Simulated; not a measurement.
# I: what the fields show

The calculation's input:

```
crystal:
  lattice:
    - [0.0, 2.3173093325, 3.830025081]
    - [2.1474932061, 0.0, 3.830025081]
    - [2.1474932061, 2.3173093325, 0.0]
  atoms:
    - { symbol: I, position: [0.0, 0.0, 0.0] }
hamiltonian:
  xc: r2scan
  pseudopotentials: { kind: paw }
kpoints:
  mp_grid: { grid: [9, 9, 9] }
scf:
  occupations: { method: fermi_dirac, width: 0.05 }
output:
  forces: true
  stress: true
  eigenvalues: true
  write_density: true
  write_potential: true
  elf: true
  volumetric_format: npy
```

Run with:

```sh
dft run input.yaml --threads 2 --pin off --max-ram 5632MiB --backend cpu --events-out ev --progress --plain --runs-dir out
```

Below, planes, directions and counts refer to the conventional cell (a = 4.29 Å, b = 4.63 Å, c = 7.66 Å, α = 90.00°, β = 90.00°, γ = 90.00°).

Space group Fmmm; a cell that goes back to a database of computed crystals (as listed there, or changed since), not necessarily the ambient phase.

Theory: Kohn-Sham DFT of a periodic cell, r2SCAN, built-in PAW.

In a PAW calculation such maps are meaningful between the atoms, not at the nuclei.

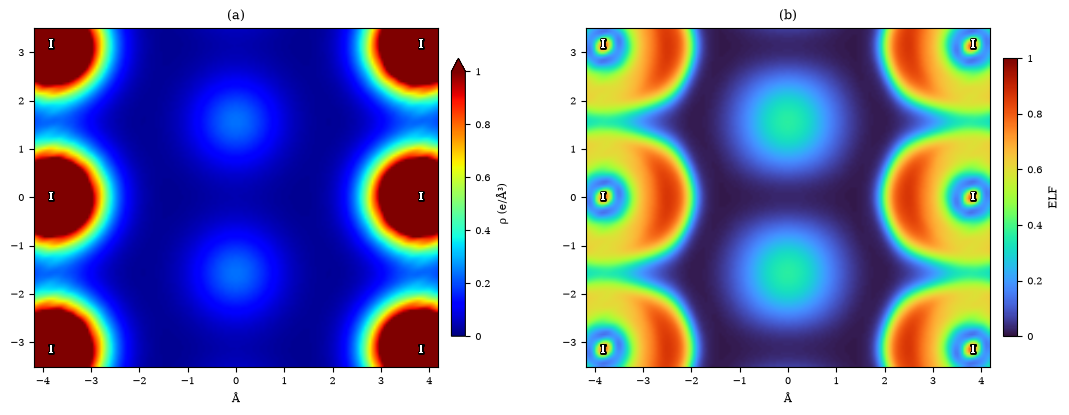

Figure 1. (a) valence charge density (pseudo); (b) electron localisation function on the (11̄0) plane of the conventional cell.

> Interpret the plot.

- Atoms in the plane: I.
- I–I (3.16 Å): ρ is about 0.22 e/Å³ halfway; the ELF is about 0.35 at the midpoint.
- Between the atoms the lowest density in this plane is 0.02 e/Å³.

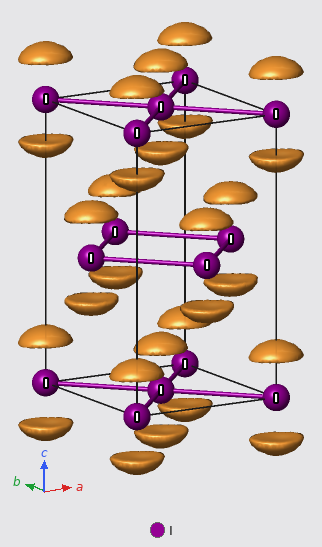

Figure 2. Isosurface of the ELF at 0.8 (orange), seen at an oblique angle. Core shells and regions of very low density are left out. Sticks mark near contacts.

> Where are the electrons localised?

At this value the surface marks out eight lobes on I, pointing away from the bonds (lone pairs), counted in one cell of 4 atoms. Regions shared between cells count once.

> Does the calculation give a band gap?

It is metallic or semimetallic at this level of theory: no gap opens.

A run of the r2SCAN single point behind this took 7.3 s (wall time) on 2 threads of Arm Neoverse V1, with a peak memory of 0.5 GiB. The host was shared, so the time is rough. The program was a development build.
